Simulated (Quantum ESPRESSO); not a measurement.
Run report: LaS, single-point calculation (part 2 of 2)

Continued. System: LaS (2 atoms in the cell). Method: Kohn-Sham DFT of a periodic cell, LDA, GBRV 1.5 LDA, no spin polarisation (Quantum ESPRESSO 7.5); cutoff 612.26 eV, 8×8×8 k-mesh, fermi-dirac of 0.05 eV. The structure derives from an entry of the Crystallography Open Database. The volume is scaled by 0.94.

Geometry of the input (Å; fractional positions):
```
0.0000  2.8672  2.8672
2.8672  0.0000  2.8672
2.8672  2.8672  0.0000
La 0.0000  0.0000  0.0000
S  0.5000  0.5000  0.5000
```

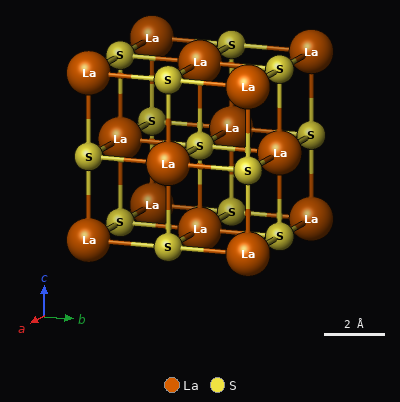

Fig. 1: The structure (ball-and-stick view of the cell 4 times as large as that of the calculation, set on its symmetry axes, seen slightly off an axis). An atom can appear more than once, as a periodic image.

**The program's output, continued**
```
     iteration # 15     ecut=    45.00 Ry     beta= 0.50
     Davidson diagonalization with overlap
     ethr =  2.71E-10,  avg # of iterations =  8.3

     negative rho (up, down):  5.600E-02 0.000E+00

     total energy              =    -126.63646883 Ry
     estimated scf accuracy    <       0.00000038 Ry

     iteration # 16     ecut=    45.00 Ry     beta= 0.50
     Davidson diagonalization with overlap
     ethr =  2.71E-10,  avg # of iterations =  6.3

     negative rho (up, down):  5.599E-02 0.000E+00

     total energy              =    -126.63646920 Ry
     estimated scf accuracy    <       0.00000028 Ry

     iteration # 17     ecut=    45.00 Ry     beta= 0.50
     Davidson diagonalization with overlap
     ethr =  2.71E-10,  avg # of iterations =  4.0

     negative rho (up, down):  5.599E-02 0.000E+00

     total energy              =    -126.63646925 Ry
     estimated scf accuracy    <       0.00000065 Ry

     iteration # 18     ecut=    45.00 Ry     beta= 0.50
     Davidson diagonalization with overlap
     ethr =  2.71E-10,  avg # of iterations =  1.7

     negative rho (up, down):  5.596E-02 0.000E+00

     total energy              =    -126.63646881 Ry
     estimated scf accuracy    <       0.00000076 Ry

     iteration # 19     ecut=    45.00 Ry     beta= 0.50
     Davidson diagonalization with overlap
     ethr =  2.71E-10,  avg # of iterations =  5.9

     negative rho (up, down):  5.597E-02 0.000E+00

     total energy              =    -126.63646900 Ry
     estimated scf accuracy    <       0.00000002 Ry

     iteration # 20     ecut=    45.00 Ry     beta= 0.50
     Davidson diagonalization with overlap
     ethr =  1.13E-10,  avg # of iterations =  2.9

     negative rho (up, down):  5.597E-02 0.000E+00

     total energy              =    -126.63646901 Ry
     estimated scf accuracy    <          7.9E-10 Ry

     iteration # 21     ecut=    45.00 Ry     beta= 0.50
     Davidson diagonalization with overlap
     ethr =  4.62E-12,  avg # of iterations =  6.3

     negative rho (up, down):  5.597E-02 0.000E+00

     total energy              =    -126.63646901 Ry
     estimated scf accuracy    <          9.8E-09 Ry

     iteration # 22     ecut=    45.00 Ry     beta= 0.50
     Davidson diagonalization with overlap
     ethr =  4.62E-12,  avg # of iterations =  4.3

     negative rho (up, down):  5.597E-02 0.000E+00

     total energy              =    -126.63646901 Ry
     estimated scf accuracy    <          1.8E-09 Ry

     iteration # 23     ecut=    45.00 Ry     beta= 0.50
     Davidson diagonalization with overlap
     ethr =  4.62E-12,  avg # of iterations =  4.2

     negative rho (up, down):  5.597E-02 0.000E+00

     End of self-consistent calculation

          k = 0.0000 0.0000 0.0000 (  1639 PWs)   bands (ev):

   -20.5089  -3.8940  -3.8940  -3.8940  -1.4704   9.2396   9.2396   9.2396
    12.5790  12.5790  12.5790  13.6427  13.6427  14.0610  14.3007

          k = 0.0884 0.0884-0.0884 (  1606 PWs)   bands (ev):

   -20.4940  -4.2238  -3.9044  -3.9044  -1.1018   8.6925   8.8892   8.8892
    12.5409  12.8255  12.8255  14.0613  14.0613  14.3343  14.9340

          k = 0.1768 0.1768-0.1768 (  1624 PWs)   bands (ev):

   -20.4577  -4.8102  -3.9290  -3.9290  -0.4128   7.6741   8.2498   8.2498
    12.7301  13.4469  13.4469  14.5298  14.5298  14.6780  14.9406

          k = 0.2652 0.2652-0.2652 (  1625 PWs)   bands (ev):

   -20.4209  -5.2607  -3.9532  -3.9532   0.1583   6.8496   7.7620   7.7620
    13.3184  14.0647  14.0647  14.6691  14.6691  14.8250  14.9472

          k =-0.3536-0.3536 0.3536 (  1622 PWs)   bands (ev):

   -20.4055  -5.4248  -3.9631  -3.9631   0.3800   6.5360   7.5867   7.5867
    13.7851  14.2657  14.2657  14.6999  14.6999  14.8608  14.9500

          k = 0.1768 0.0000 0.0000 (  1615 PWs)   bands (ev):

   -20.4891  -4.2277  -3.9462  -3.9462  -1.0393   8.1714   9.1408   9.1408
    12.0292  13.1655  13.1655  13.7622  14.0346  14.3673  14.9444

          k = 0.2652 0.0884-0.0884 (  1617 PWs)   bands (ev):

   -20.4601  -4.6413  -3.9930  -3.9681  -0.6023   7.5553   8.6880   8.7932
    11.9400  13.6476  13.7531  14.2051  14.3976  14.6255  14.9359

          k = 0.3536 0.1768-0.1768 (  1614 PWs)   bands (ev):

   -20.4236  -5.0784  -4.0174  -4.0080  -0.1425   7.1407   8.0316   8.2236
    12.4472  14.0736  14.2214  14.5528  14.6007  14.7958  14.9192

          k =-0.2652-0.4419 0.4419 (  1615 PWs)   bands (ev):

   -20.4011  -5.3123  -4.0642  -4.0057   0.1323   6.8634   7.7964   7.8083
    13.3301  14.1475  14.3032  14.6249  14.6654  14.8534  14.9096

          k =-0.1768-0.3536 0.3536 (  1618 PWs)   bands (ev):

   -20.4061  -5.2690  -4.0990  -3.9646   0.1213   6.8334   7.6575   8.0713
    13.4154  14.0412  14.1736  14.5865  14.6967  14.8438  14.9060

          k =-0.0884-0.2652 0.2652 (  1618 PWs)   bands (ev):

   -20.4357  -4.9699  -4.0822  -3.9176  -0.1941   7.2119   7.8446   8.5819
    12.7639  13.4569  14.1761  14.3712  14.6671  14.7601  14.9108

          k = 0.0000-0.1768 0.1768 (  1608 PWs)   bands (ev):

   -20.4720  -4.5402  -4.0032  -3.8924  -0.6999   7.9355   8.3154   8.9992
    12.4626  12.9417  13.6062  13.9828  14.5172  14.5586  14.9254

          k = 0.3536 0.0000 0.0000 (  1612 PWs)   bands (ev):

   -20.4416  -4.6485  -4.0703  -4.0703  -0.6907   7.4466   9.0836   9.0836
    11.1879  14.0666  14.1734  14.1734  14.2754  14.6766  14.9836

          k = 0.4419 0.0884-0.0884 (  1626 PWs)   bands (ev):

   -20.4128  -4.8524  -4.1441  -4.1163  -0.6463   7.6195   8.7215   8.8391
    11.2661  14.3599  14.3674  14.4491  14.4723  14.7839  14.9273

          k =-0.1768-0.5303 0.5303 (  1623 PWs)   bands (ev):

   -20.3904  -5.0204  -4.2788  -4.1058  -0.4618   7.6998   8.3184   8.3415
    12.0314  14.2866  14.3886  14.5645  14.6088  14.8404  14.8823

          k =-0.0884-0.4419 0.4419 (  1615 PWs)   bands (ev):

   -20.3879  -5.0726  -4.3768  -4.0444  -0.2314   7.2731   7.9199   8.5510
    13.1862  13.7960  14.1722  14.5296  14.6750  14.8499  14.8682

          k = 0.0000-0.3536 0.3536 (  1624 PWs)   bands (ev):

   -20.4068  -5.0522  -4.2978  -3.9662  -0.1089   7.0387   7.7320   8.7234
    13.1665  13.7777  14.1142  14.3765  14.6956  14.8241  14.8756

          k = 0.5303-0.0000 0.0000 (  1624 PWs)   bands (ev):

   -20.3945  -4.7842  -4.1916  -4.1916  -1.0676   8.2193   9.1833   9.1833
    10.5899  14.3865  14.4296  14.5727  14.5727  14.8104  15.0483

          k =-0.0884-0.6187 0.6187 (  1632 PWs)   bands (ev):

   -20.3796  -4.7742  -4.3515  -4.2021  -1.0925   8.6406   8.8526   8.9661
    10.9058  14.4282  14.4659  14.6193  14.6261  14.8387  14.9133

          k = 0.0000-0.5303 0.5303 (  1624 PWs)   bands (ev):

   -20.3769  -4.7289  -4.6254  -4.1424  -0.7233   8.0082   8.4298   8.8405
    11.8872  14.1847  14.3579  14.5817  14.6506  14.8466  14.8678

          k =-0.7071 0.0000 0.0000 (  1604 PWs)   bands (ev):

   -20.3752  -4.7679  -4.2410  -4.2410  -1.3847   8.9839   9.2607   9.2607
    10.3794  14.4972  14.5156  14.6614  14.6614  14.8449  15.2263

          k = 0.3536 0.1768 0.0000 (  1632 PWs)   bands (ev):

   -20.4312  -4.8601  -4.1382  -3.9829  -0.3980   7.3148   8.2177   8.8783
    11.9329  13.9655  14.2186  14.2753  14.5794  14.7499  14.9049

          k =-0.2652-0.4419 0.6187 (  1623 PWs)   bands (ev):

   -20.4020  -5.0663  -4.2317  -4.0386  -0.2269   7.2527   7.9153   8.5685
    12.5067  14.1722  14.2670  14.4670  14.6553  14.8295  14.8719

          k =-0.1768-0.3536 0.5303 (  1614 PWs)   bands (ev):

   -20.3898  -5.1498  -4.2503  -4.0786  -0.1636   7.1934   8.0371   8.2345
    13.3117  13.5806  14.3825  14.5508  14.6707  14.8520  14.8629

          k =-0.1768-0.5303 0.7071 (  1634 PWs)   bands (ev):

   -20.3910  -4.8628  -4.2696  -4.1963  -0.7387   7.9959   8.4383   8.9149
    11.4458  14.3154  14.4405  14.5188  14.6065  14.8268  14.8757

          k =-0.0884-0.4419 0.6187 (  1621 PWs)   bands (ev):

   -20.3788  -4.8325  -4.4469  -4.2349  -0.6174   7.7253   8.5931   8.6824
    12.2383  13.8187  14.4988  14.5703  14.6434  14.8355  14.8437

          k = 0.0000-0.3536 0.5303 (  1633 PWs)   bands (ev):

   -20.3834  -4.9229  -4.4516  -4.1452  -0.4056   7.4183   8.1949   8.7654
    13.0714  13.3612  14.4075  14.5091  14.6649  14.8370  14.8446

          k =-0.7071 0.1768-0.0000 (  1628 PWs)   bands (ev):

   -20.3746  -4.6952  -4.4066  -4.3230  -1.0191   8.3826   8.9088   8.9585
    11.2821  14.2259  14.5313  14.6349  14.6395  14.8420  14.8572

          k =-0.7071 0.3536 0.0000 (  1628 PWs)   bands (ev):

   -20.3740  -4.5475  -4.5137  -4.5137  -0.6563   7.6378   8.8174   8.8174
    12.9577  12.9577  14.5858  14.5858  14.6385  14.7912  14.8392

     the Fermi energy is    12.4195 ev

!    total energy              =    -126.63646901 Ry
     estimated scf accuracy    <          1.8E-10 Ry
     smearing contrib. (-TS)   =      -0.00075024 Ry
     internal energy E=F+TS    =    -126.63571877 Ry

     The total energy is F=E-TS. E is the sum of the following terms:
     one-electron contribution =       2.55350441 Ry
     hartree contribution      =       8.06792523 Ry
     xc contribution           =     -57.55818567 Ry
     ewald contribution        =     -79.69896274 Ry

     convergence has been achieved in  23 iterations

     negative rho (up, down):  5.597E-02 0.000E+00

     Forces acting on atoms (cartesian axes, Ry/au):

     atom    1 type  1   force =     0.00000000    0.00000000   -0.00000000
     atom    2 type  2   force =    -0.00000000   -0.00000000    0.00000000

     Total force =     0.000000     Total SCF correction =     0.000000

     Computing stress (Cartesian axis) and pressure

     negative rho (up, down):  5.597E-02 0.000E+00
          total   stress  (Ry/bohr**3)                   (kbar)     P=       18.54
   0.00012605  -0.00000000  -0.00000000           18.54       -0.00       -0.00
  -0.00000000   0.00012605   0.00000000           -0.00       18.54        0.00
  -0.00000000   0.00000000   0.00012605           -0.00        0.00       18.54

=------------------------------------------------------------------------------=
   JOB DONE.
=------------------------------------------------------------------------------=
```

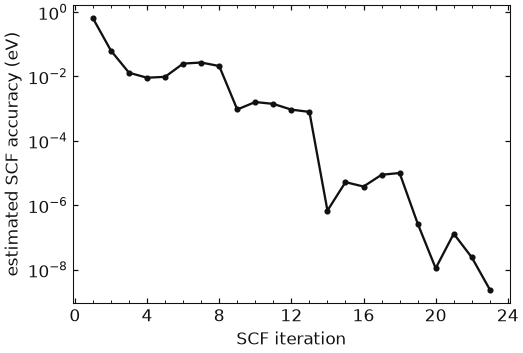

Fig. 2: Convergence of the self-consistent field: estimated SCF accuracy against the iteration. The field takes 23 iterations in all.

**Key numbers**

| quantity | value |
| --- | --- |
| outcome | converged |
| space group (tolerance 0.01 Å) | Fm-3m (225) |
| electrons treated | 17 |
| free energy | −1722.9769 eV |
| Fermi energy | 12.419 eV |
| gap on the k-point mesh | none (metallic) |
| pressure | 1.85 GPa |
| largest force (length of the vector) | under 0.001 eV/Å |
| wall time | 32 s (CPU time 64 s) |
| peak memory | 0.46 GiB |

**Notes**

Notes on the run: negative rho. The cell holds an odd number of electrons but the run has no spin polarisation.

Hardware: 2 MPI ranks of Arm Neoverse V2. The host was shared with other jobs.
